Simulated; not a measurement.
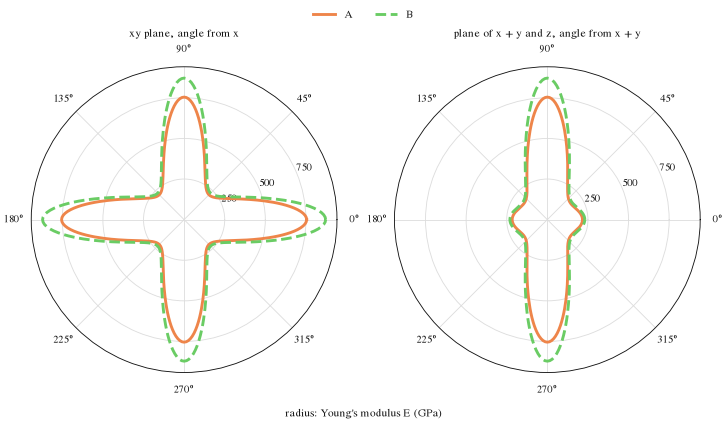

The figure compares two calculations of the directional Young's modulus. The first is for TaN, space group Fm-3m (No. 225).

Cell as given: a = 3.055 Å, b = 3.055 Å, c = 3.055 Å, α = 60.00°, β = 60.00°, γ = 60.00°; 2 atoms.

Computed with an electronic-structure code: elastic stress-strain coefficients at zero temperature from small strains of the given cell, Voigt order xx yy zz yz xz xy, Cartesian axes of the cell vectors; plane waves with PAW datasets, Γ-centred k mesh. Level: PBEsol, no spin polarisation.

```json
{"setting": "wave cutoff", "value": "420 eV"}
{"setting": "k mesh", "value": "16×16×16"}
{"setting": "occupations", "value": "Fermi–Dirac"}
{"setting": "smearing width", "value": "0.15 eV"}
{"setting": "ions", "value": "relaxed"}
{"setting": "strain amplitude", "value": "0.005"}
```

In the second, the cell is expanded by 3.1 % in volume, to 10.39 Å³/atom.

Question: Which of A and B is the second calculation, and what did the change do?

Answer: A. The bulk modulus falls from 420.3 to 368.6 GPa (−12 %), the shear modulus falls from 143.4 to 129.0 GPa (−10 %), the least Young's modulus over all directions falls from 185.2 to 174.8 GPa (−5.6 %) and the largest falls from 871.5 to 754.4 GPa (−13 %). The shift of the bulk modulus amounts to a pressure derivative K′ = −d ln K/d ln V of 4.31.

For both, limits of the calculation: metal sensitive to the k mesh.

Run times: of two timed runs behind this (PBEsol elastic-constant; inputs of 2 atoms), the shorter took 74 s of wall time and the longer 82 s, on one thread of Intel Xeon Platinum 8175M (Skylake/Cascade Lake). Launch command: `dft run input.yaml --threads 1 --pin off --max-ram 3072MiB --backend cpu --events-out ev --progress --plain --runs-dir out`. The hosts were shared, so the times are rough. The program was a development build.
